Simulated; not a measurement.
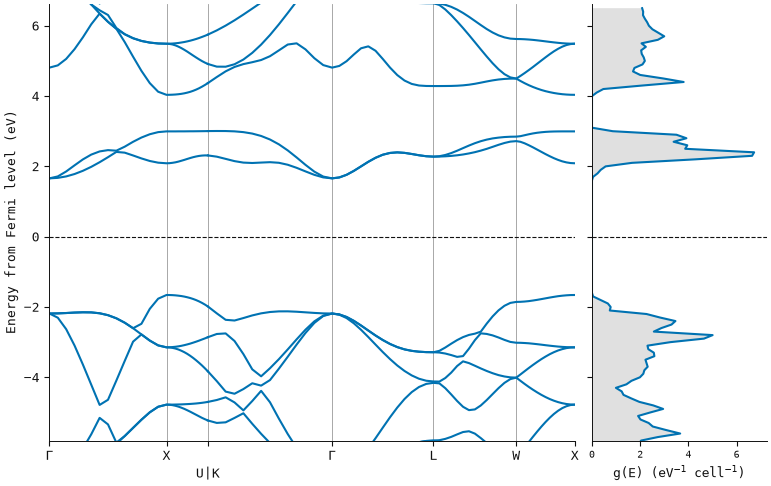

Band structure and density of states. Energies are counted from the Fermi level.

> Which system does the plot belong to?
A. ZrO2, space group Fm-3m (No. 225), 3 atoms in the cell; PBE
B. Cu, space group Fm-3m (No. 225), 1 atom in the cell; PBEsol
C. W3N4, space group Pm-3m, 7 atoms in the cell; PBE

A. The material is gapped. The gap along this path is 3.32 eV and indirect, from the valence-band top at X to the conduction-band bottom at Γ; the smallest direct gap is 3.75 eV, at X. The top valence level at X is a single band, not degenerate (spin aside). The top valence band spans 1.6 eV and the lowest conduction band 1.1 eV. A face-centred cubic lattice: the path Γ–X–U|K–Γ–L–W–X runs through the special points of its Brillouin zone.

Method: DFT PBE, scalar-relativistic, plane waves, PAW, no spin polarisation, 8×8×8 k mesh, 420 eV cutoff.

Wall time of the runs: PBEsol single point, 9.3 s on one thread; PBE single point (2 runs, 3 to 7 atoms), 17 to 38 s each on 1 to 2 threads. They ran on Arm Neoverse V1 or Arm Neoverse V2. This isn't a like-for-like benchmark. The hosts were shared with other jobs. The program was a development build.
